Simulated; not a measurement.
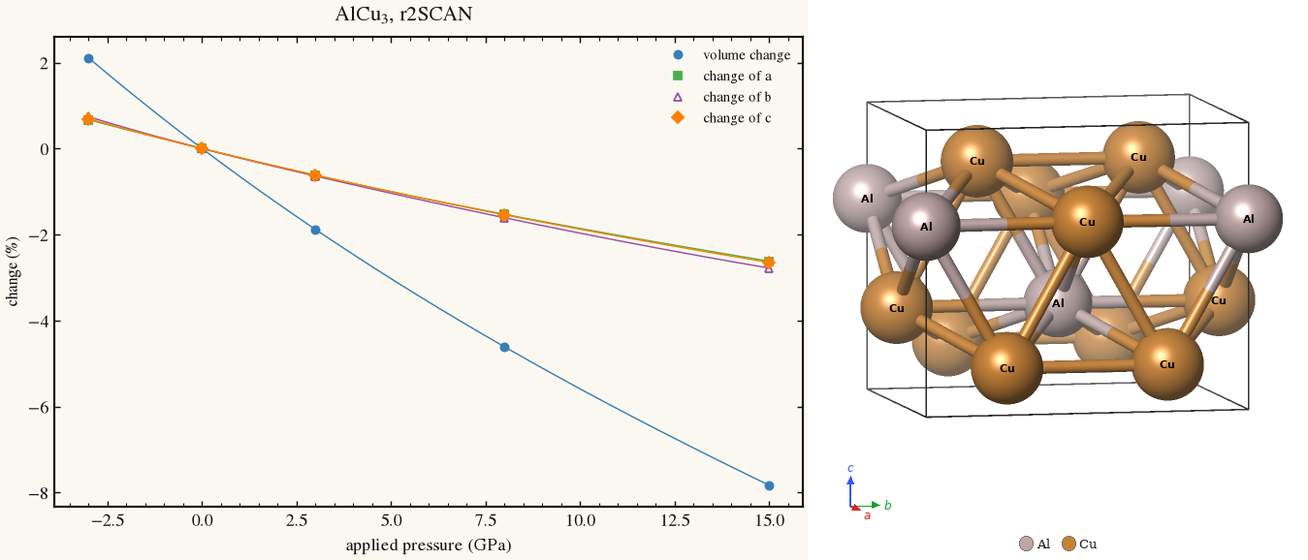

The plot gives the computed volume change, change of a, change of b and change of c against applied pressure for AlCu₃, space group Pmmn (No. 59). The conventional cell is drawn beside the plot.

Cell as given: a = 4.188 Å, b = 5.130 Å, c = 4.485 Å, α = 90.00°, β = 90.00°, γ = 90.00°; 8 atoms.

Computed with an electronic-structure code: volume, enthalpy and cell of a crystal along a series of hydrostatic pressures at zero temperature, keeping its symmetry; changes are against the given cell; the k mesh follows the cell and the gap; plane waves with PAW datasets, Γ-centred k mesh. Level: r2SCAN, no spin polarisation.

| setting | value |
| --- | --- |
| wave cutoff | 500 eV |
| occupations | Gaussian |
| k mesh at zero pressure | 8×8×8 |
| smearing width at zero pressure | 0.1 eV |

What does the volume change do across the range?

It falls from 2.11 % at applied pressure −3 GPa to −7.83 % at 15 GPa.

How does the change of a vary with applied pressure?

It falls from 0.67 % at applied pressure −3 GPa to −2.62 % at 15 GPa.

What does the change of b do across the range?

It falls from 0.74 % at applied pressure −3 GPa to −2.78 % at 15 GPa.

How does the change of c vary with applied pressure?

It falls from 0.69 % at applied pressure −3 GPa to −2.65 % at 15 GPa.

Cost: 5 timed runs behind this (inputs of 8 atoms) needed 3.8 to 5.7 min of wall time each (median 4.2 min), on 2 threads of Arm Neoverse V2. Among them: r2SCAN cell relaxation, 5.7 min. Launch command: `dft run input.yaml --threads 2 --pin off --max-ram 5120MiB --backend cpu --events-out ev --progress --plain --runs-dir out`. The hosts were shared with other jobs. The program was a development build.
